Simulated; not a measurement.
## Two runs on BN

System: BN (F-43m, 2 atoms in the cell).
Method of run A: DFT PBE, scalar-relativistic, plane waves, PAW, no spin polarisation.

The structure derives from a Materials Project entry. Text and figures count atoms from 1; the logs count them from 0 in places.

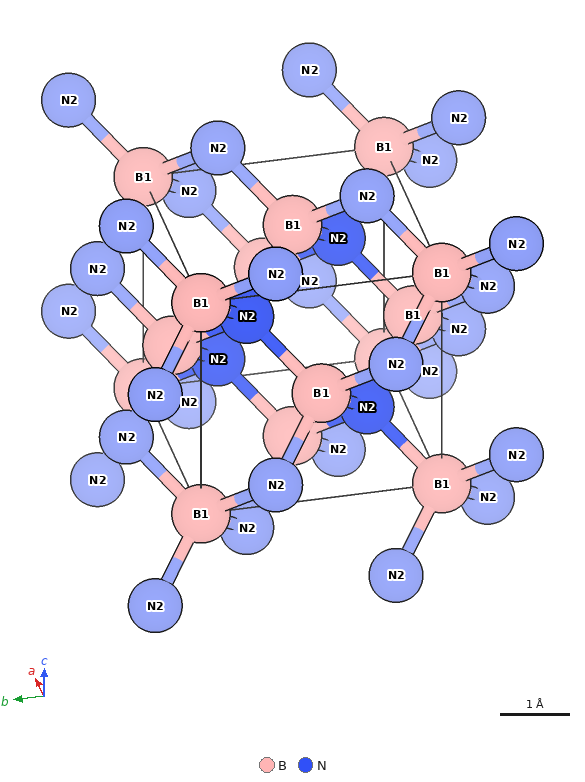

Fig. 1: The structure (ball-and-stick view of the cell 4 times as large as that of the calculation, set on its symmetry axes, seen at an oblique angle; neighbours outside the cell are drawn fainter; atoms are numbered from 1 in the order of the input).

## Input, run A
```yaml
crystal:
  lattice:
    - [0.0, 1.813001, 1.813001]
    - [1.813001, 0.0, 1.813001]
    - [1.813001, 1.813001, 0.0]
  atoms:
    - { symbol: B, position: [0.0, 0.0, 0.0] }
    - { symbol: "N", position: [0.75, 0.75, 0.75] }
basis:
  ecutwfc: 420
  fft_grid_basis: typed
kpoints:
  mp_grid: { grid: [14, 14, 14] }
hamiltonian:
  xc: pbe
scf:
  occupations: { method: gaussian, width: 0.05 }
output:
  forces: true
  stress: true
  eigenvalues: true
  bader: true
  write_density: true
  volumetric_format: npy
  elf: true
```

Launched with:
```bash
dft run input.yaml --threads 2 --pin off --max-ram 5120MiB --backend cpu --events-out ev --progress --plain --runs-dir out
```

Hardware: 2 threads of Intel Xeon (Granite Rapids), 192 GiB of memory available, shared host.

## Output, shortened to warnings, some set-up lines, iterations and results (run A)
```
Basis set: ecut = 420 eV, 259 PW (Γ), exchange–correlation on 36×36×36 points (8 copies of the dense FFT grid, shifted against one another)
Symmetry: 24 space group operations
k-points: 104 of 2744 (time reversal used)
Initial density: superposition of atomic densities (neutral atoms: chi_scale 0, normalization atom), corrected by the library's trained network
[...]
SCF iter   1: F=—  HF=-542.275660 eV  |F-HF|=—  |Δ(HF+E_count)|=         —  Δρ=1.60e-3  dr2=1.66e-4  ethr=1.77e-3  ⟨swp⟩=4.3  Hψ=5278  notcnv=0
SCF iter   2: F=—  HF=-542.275791 eV  |F-HF|=—  |Δ(HF+E_count)|=   1.30e-4  Δρ=8.32e-4  dr2=2.34e-5  ethr=2.08e-6  ⟨swp⟩=2.1  Hψ=2067  notcnv=0
SCF iter   3: F=—  HF=-542.275833 eV  |F-HF|=—  |Δ(HF+E_count)|=   4.26e-5  Δρ=3.74e-4  dr2=5.63e-6  ethr=2.92e-7  ⟨swp⟩=2.1  Hψ=1185  notcnv=0
SCF iter   4: F=-542.275848 eV  HF=-542.275848 eV  |F-HF|=1.57e-8  |Δ(HF+E_count)|=   1.43e-5  Δρ=2.38e-5  dr2=2.12e-8  ethr=7.03e-8  ⟨swp⟩=2.3  Hψ=1205  notcnv=0
SCF iter   5: F=-542.275848 eV  HF=-542.275848 eV  |F-HF|=4.55e-9  |Δ(HF+E_count)|=   1.60e-8  Δρ=8.38e-6  dr2=2.14e-9  ethr=2.65e-10  ⟨swp⟩=2.2  Hψ=1079  notcnv=0
SCF iter   6: F=-542.275848 eV  HF=-542.275848 eV  |F-HF|=1.35e-11  |Δ(HF+E_count)|=   5.11e-9  Δρ=3.67e-7  dr2=6.41e-12  ethr=2.68e-11  ⟨swp⟩=1.5  Hψ=2496  notcnv=0
SCF 1 converged in 6 iterations: F = -542.275848 eV  dr2 = 6.41e-12
SCF converged after 6 iterations
Free energy (F): -542.275848 eV
Harris-Foulkes:  -542.275848 eV  (|F-HF|=1.35e-11)
Internal energy: -542.275848 eV  (E = F + TS)
E sigma→0 (E₀):  -542.275848 eV
Fermi energy:    13.264310 eV
--- Per-component energies (eV) ---
  E_band       = 25.638928
  E_kinetic    = 185.078170
  E_local      = -176.197215  (includes V_loc(G=0)·N_el)
  E_nonlocal   = 56.507778
  E_hartree    = 49.345115
  E_xc         = -93.314012
  E_vxc        = -116.056248  (∫ρ·V_xc dr)
  E_paw        = -206.398546  (= ΣΔE_a)
  E_vpaw       = -22.383887  (= ΣTr[D̂ρ^β])
  E_aug_tail   = 0.000103  (compensation charges beyond the density's cutoff)
  E_ewald      = -357.297240
  E_smearing   = -0.000000  (= −TS)
  E_closure    = -0.000000  (closes the sum)
  Σ components = -542.275848   (vs F -542.275848, Δ=0.00e0)
--- Forces (eV/Å), atoms counted from 1 ---
  atom   1  B     -0.00000000     0.00000000     0.00000000
  atom   2  N      0.00000000     0.00000000    -0.00000000
  max |Σ_I F_I| component: 5.64e-16 eV/Å
--- Stress (GPa, compression-positive) ---
       -0.401216       0.000000      -0.000000
        0.000000      -0.401216       0.000000
        0.000000       0.000000      -0.401216
  P = ⅓ Tr σ = -0.4012 GPa (-4.012 kbar)
--- Bader charges: 2 sites ---
  site symbol  charge [e]  shift [e]
     0      B      2.1598     0.0003
     1      N     -2.1598     0.0003
  estimated error of the sums over rays = 4.4e-4 e
```

Run B used a changed input.

## The two runs side by side

| quantity | run A | run B |
| --- | --- | --- |
| outcome | converged | converged |
| free energy per atom (eV) | −271.1379 | −271.2232 |
| gap on the mesh (eV) | 4.46 | 5.78 |
| pressure (GPa) | −0.40 | −9.56 |
| largest force (eV/Å) | 0.000 | 0.000 |
| SCF iterations | 6 | 11 |
| irreducible k-points | 104 | 104 |
| plane waves at Γ | 259 | 259 |
| wall time (shared host) | 9 s | 43 s |

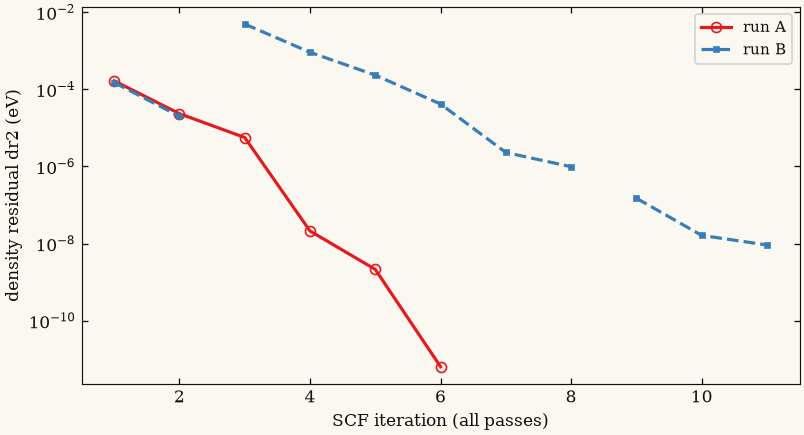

Fig. 2: Convergence of the two runs: density residual dr2 against the SCF iteration. A break in a curve parts two SCF passes. Run A takes 6 iterations in all, and run B takes 11.

Which change of the input explains these differences?

The change (lines with − go, lines with + come):
```diff
-  xc: pbe
+  xc: hse06
-  elf: true
```

The total energies belong to different methods, so their difference says nothing on which is more stable or more accurate. The gap on the mesh goes from 4.46 to 5.78 eV. The pressure goes from −0.40 to −9.56 GPa. The functional changes from PBE to HSE06. Exact exchange removes part of the self-interaction error of semilocal functionals, which pushes filled and empty levels apart. The SCF takes 11 iterations against 6. On the same kind of shared host run B took about 4.8 times as long.

## Output, shortened to warnings, some set-up lines, iterations and results (run B)
```
Warning: output.stress: scf.convergence.dr2_threshold = 1e-7 eV (the SCF's general default) is looser than the 2e-10 eV advised for a printed stress (1e-10 eV for each atom of the cell: 2). What an SCF threshold leaves in a stress goes as its square root, and in the free energy as the threshold itself, and one threshold admits the most on a small cell: of the crystals measured, under no hybrid …
Warning: output.stress: scf.exx.energy_threshold = 1e-6 eV is looser than the 2e-8 eV advised for a stress under a hybrid functional (1e-8 eV for each atom of the cell: 2). Every SCF of the exchange loop can meet its threshold on dr2 while the loop round them stops early: no threshold on dr2 bounds what that leaves in the stress. Set scf.exx.energy_threshold to 2e-8 eV or tighter. The threshold …
Basis set: ecut = 420 eV, 259 PW (Γ), exchange–correlation on 36×36×36 points (8 copies of the dense FFT grid, shifted against one another)
Symmetry: 24 space group operations
k-points: 104 of 2744 (time reversal used)
Initial density: superposition of atomic densities (neutral atoms: chi_scale 0, normalization atom), corrected by the library's trained network
[...]
SCF iter   1: F=—  HF=-542.276088 eV  |F-HF|=—  |Δ(HF+E_count)|=         —  Δρ=1.59e-3  dr2=1.50e-4  ethr=1.77e-3  ⟨swp⟩=2.0  Hψ=5344  notcnv=0
SCF iter   2: F=-542.276268 eV  HF=-542.276218 eV  |F-HF|=5.01e-5  |Δ(HF+E_count)|=   1.30e-4  Δρ=8.15e-4  dr2=2.00e-5  ethr=1.87e-6  ⟨swp⟩=2.2  Hψ=1278  notcnv=0  defer=2
SCF 1 stopped early in 2 iterations: F = -542.276268 eV  dr2 = 2.00e-5
SCF iter   1: F=—  HF=-542.446507 eV  |F-HF|=—  |Δ(HF+E_count)|=         —  Δρ=9.36e-3  dr2=4.93e-3  ethr=2.50e-6  ⟨swp⟩=5.4  Hψ=3900  notcnv=0
SCF iter   2: F=—  HF=-542.444585 eV  |F-HF|=—  |Δ(HF+E_count)|=   1.92e-3  Δρ=4.26e-3  dr2=9.14e-4  ethr=2.50e-6  ⟨swp⟩=3.0  Hψ=1920  notcnv=0
SCF iter   3: F=—  HF=-542.446421 eV  |F-HF|=—  |Δ(HF+E_count)|=   1.84e-3  Δρ=1.49e-3  dr2=2.33e-4  ethr=2.50e-6  ⟨swp⟩=3.0  Hψ=1707  notcnv=0
SCF iter   4: F=—  HF=-542.446354 eV  |F-HF|=—  |Δ(HF+E_count)|=   6.72e-5  Δρ=6.02e-4  dr2=4.16e-5  ethr=2.50e-6  ⟨swp⟩=3.0  Hψ=1534  notcnv=0
SCF iter   5: F=—  HF=-542.446341 eV  |F-HF|=—  |Δ(HF+E_count)|=   1.22e-5  Δρ=1.02e-4  dr2=2.30e-6  ethr=9.58e-9  ⟨swp⟩=3.0  Hψ=3117  notcnv=0
SCF iter   6: F=-542.446353 eV  HF=-542.446354 eV  |F-HF|=7.30e-7  |Δ(HF+E_count)|=   1.24e-5  Δρ=9.70e-5  dr2=9.85e-7  ethr=8.76e-9  ⟨swp⟩=3.1  Hψ=1776  notcnv=0
SCF 2 stopped early in 6 iterations: F = -542.446353 eV  dr2 = 9.85e-7
SCF iter   1: F=—  HF=-542.446381 eV  |F-HF|=—  |Δ(HF+E_count)|=         —  Δρ=4.56e-5  dr2=1.50e-7  ethr=4.46e-7  ⟨swp⟩=3.3  Hψ=1987  notcnv=0
SCF iter   2: F=—  HF=-542.446381 eV  |F-HF|=—  |Δ(HF+E_count)|=   1.06e-8  Δρ=1.13e-5  dr2=1.63e-8  ethr=1.73e-9  ⟨swp⟩=3.0  Hψ=1563  notcnv=0
SCF iter   3: F=-542.446381 eV  HF=-542.446381 eV  |F-HF|=8.07e-9  |Δ(HF+E_count)|=   6.97e-8  Δρ=1.09e-5  dr2=9.18e-9  ethr=5.58e-11  ⟨swp⟩=3.8  Hψ=2152  notcnv=0
SCF 3 converged in 3 iterations: F = -542.446381 eV  dr2 = 9.18e-9
  Residual-converged pass: ⟨swp⟩=2.2  Hψ=1272  notcnv=0  max |occ|·‖R‖ = 2.4e-6 eV (tolerance 2.4e-6 eV)  dr2=9.17e-9  dr2_onsite=1.04e-9  max |Δocc| = 0.0e0
hybrid outer 2: dexx = +1.025e-7 eV, tail = 2.22e-8 eV, Δε = 2.64e-3 eV (about 1.70e-4 eV left of the loop's levels)
hybrid SCF converged: 2 outer / 9 inner (+2 warm-up), last move |dexx| = 1.02e-7 eV, tail = 2.22e-8 eV
Stability not checked: this state was not tested for a lower state beside it, because the functional holds exact exchange (a hybrid, or Hartree-Fock), whose exchange loop this test does not read (fock_operator; see scf.lower_state_search)
Free energy (F): -542.446381 eV
Frozen-core exchange: fock
Harris-Foulkes:  -542.446381 eV  (|F-HF|=8.07e-9)
Internal energy: -542.446381 eV  (E = F + TS)
E sigma→0 (E₀):  -542.446381 eV
Fermi energy:    13.060145 eV
--- Per-component energies (eV) ---
  E_band       = 13.016029
  E_kinetic    = 185.044960
  E_local      = -175.091671  (includes V_loc(G=0)·N_el)
  E_nonlocal   = 55.413741
  E_hartree    = 49.315883
  E_xc         = -75.569706
  E_vxc        = -93.051737  (∫ρ·V_xc dr)
  E_exx        = -19.508997  (= α·E_x^exact, valence–valence)
  E_paw        = -204.718749  (= ΣΔE_a)
  E_vpaw       = -18.914170  (= ΣTr[D̂ρ^β])
  E_aug_tail   = 0.000102  (compensation charges beyond the density's cutoff)
  E_ewald      = -357.297240
  E_core_change = -0.034703  (= ΣΔE_core)
  E_smearing   = -0.000000  (= −TS)
  E_closure    = 0.000000  (closes the sum)
  Σ components = -542.446381   (vs F -542.446381, Δ=0.00e0)
--- Forces (eV/Å), atoms counted from 1 ---
  atom   1  B     -0.00000000     0.00000000     0.00000000
  atom   2  N      0.00000000     0.00000000    -0.00000000
  max |Σ_I F_I| component: 5.27e-16 eV/Å
--- Stress (GPa, compression-positive) ---
       -9.556854      -0.000000       0.000000
        0.000000      -9.556854       0.000000
       -0.000000       0.000000      -9.556854
  P = ⅓ Tr σ = -9.5569 GPa (-95.569 kbar)
--- Bader charges: 2 sites ---
  site symbol  charge [e]  shift [e]
     0      B      2.2317     0.0002
     1      N     -2.2317     0.0002
  estimated error of the sums over rays = 5.2e-4 e
```

For run B: Warnings: the exchange loop's threshold is looser than advised for the stress; the SCF threshold is looser than advised for the printed stress. The cell is under a tension of 9.6 GPa at this level, so it is not at its volume of zero pressure.
